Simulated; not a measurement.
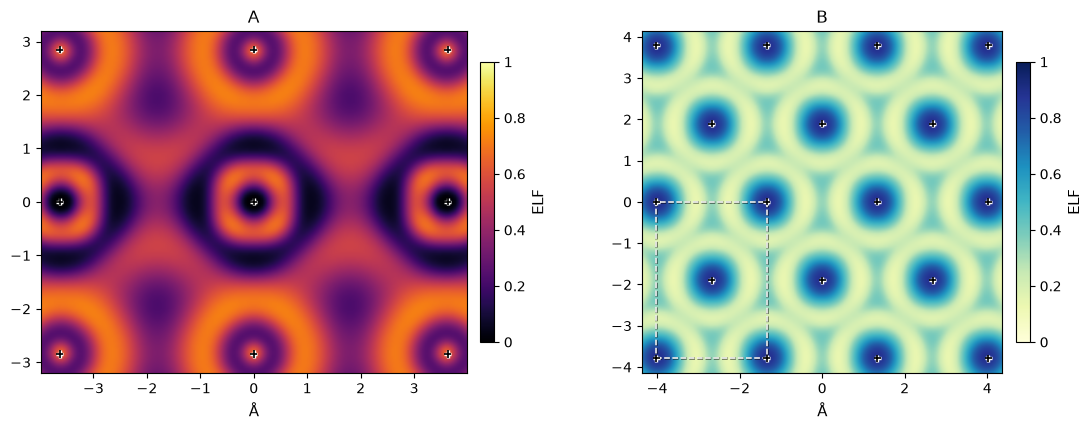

The ELF of 2 systems, each on a plane through atoms (crosses mark nuclei in the plane).

Level of theory: DFT, r2SCAN, PAW with the program's default frozen-core files, scalar-relativistic.

System 1: TiSi, the (011) plane of the conventional cell. Space group Cmmm; a cell that goes back to a database of computed crystals (as listed there, or changed since), not necessarily the ambient phase; the program warned that a starting moment wasn't kept; spin-polarised, but the moments vanished.

```xyz
4
Lattice="3.6324 0.0000 0.0000 0.0000 4.2352 0.0000 0.0000 0.0000 3.8039" Properties=species:S:1:pos:R:3 pbc="T T T"
Ti    0.0000    2.1176    0.0000
Ti    1.8162    0.0000    0.0000
Si    0.0000    0.0000    1.9020
Si    1.8162    2.1176    1.9020
```

System 2: Fe, the (101) plane of the conventional cell. Space group Im-3m; computed pressure about 48 GPa in this cell; spin-polarised.

```
CELL_PARAMETERS angstrom
2.67913 0.00000 0.00000
0.00000 2.67913 0.00000
0.00000 0.00000 2.67913
ATOMIC_POSITIONS crystal
Fe 0.00000 0.00000 0.00000
Fe 0.50000 0.50000 0.50000
```

Which map belongs to which system?

Panel A is system 1, TiSi: the plane holds Ti and Si. Ti–Si (2.85 Å): the ELF peaks at about 0.70 in the valence shell of Si, 1.0 Å from its nucleus, and is about 0.35 at the midpoint. Panel B is system 2, Fe: the plane holds Fe. Fe–Fe (2.32 Å): the ELF is about 0.25 at the midpoint; no shared electron pair shows on this line.

Of two timed runs behind this, the shorter took 4.6 s of wall time and the longer 80 s, on one thread of Intel Xeon Platinum 8488C (Sapphire Rapids) or Intel Xeon Platinum 8559C (Emerald Rapids). Launch command: `dft run input.yaml --threads 1 --pin off --max-ram 3072MiB --backend cpu --events-out ev --progress --plain --runs-dir out`. The hosts were shared, and the program was a development build.
